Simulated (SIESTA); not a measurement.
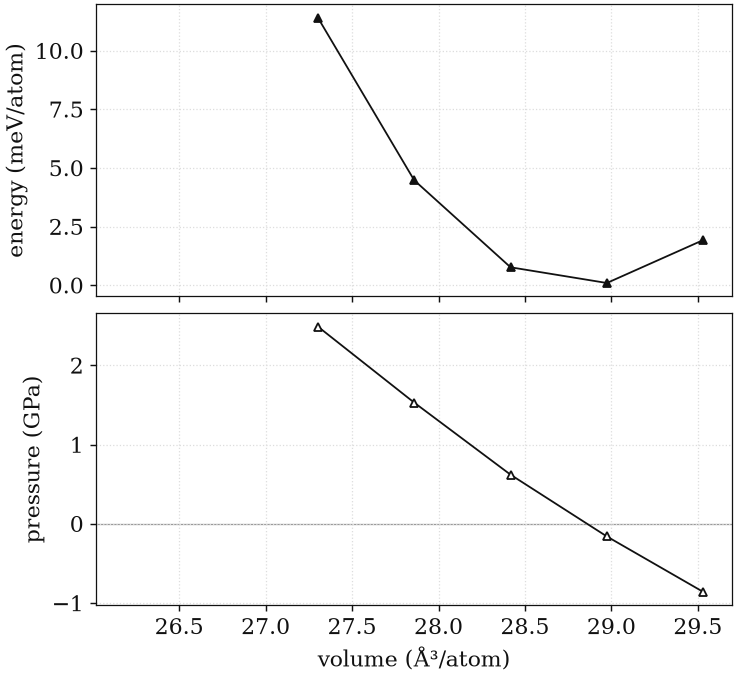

The figure shows the energy and pressure against volume for CuI, space group F-43m (No. 216).

Cell as given: a = 4.287 Å, b = 4.287 Å, c = 4.287 Å, α = 60.00°, β = 60.00°, γ = 60.00°; 2 atoms.

Computed with SIESTA 5.4.2: DFT in numerical atomic orbitals with pseudopotentials, no spin polarisation; energies at scaled volumes of the given cell, shape and fractions fixed, counted from the fit's minimum, third-order Birch-Murnaghan fit. Level: PBE.

k mesh 8×8×8; occupations Fermi–Dirac; smearing width 0.05 eV; potentials PseudoDojo 0.4 standard, converted to PSML, two zetas on semicore shells; program settings basis DZP, mesh cutoff 800 Ry.

The points at volume 26.19 Å³/atom and 26.75 Å³/atom are left out of the plot. What values does the calculation give there?

```
volume (Å³/atom)  energy (meV/atom)  pressure (GPa)
           26.19              36.58            4.84
           26.75              21.92            3.61
```

Keep in mind: mulliken charges mean little with such far-reaching orbitals; short basis over semicore shells.

Cost: a run of the PBE equation of state behind this (2 atoms in its input) took 9.3 min (wall time) on one thread of Intel Xeon at 2.5 GHz (Skylake/Cascade Lake). The host was shared with other jobs.
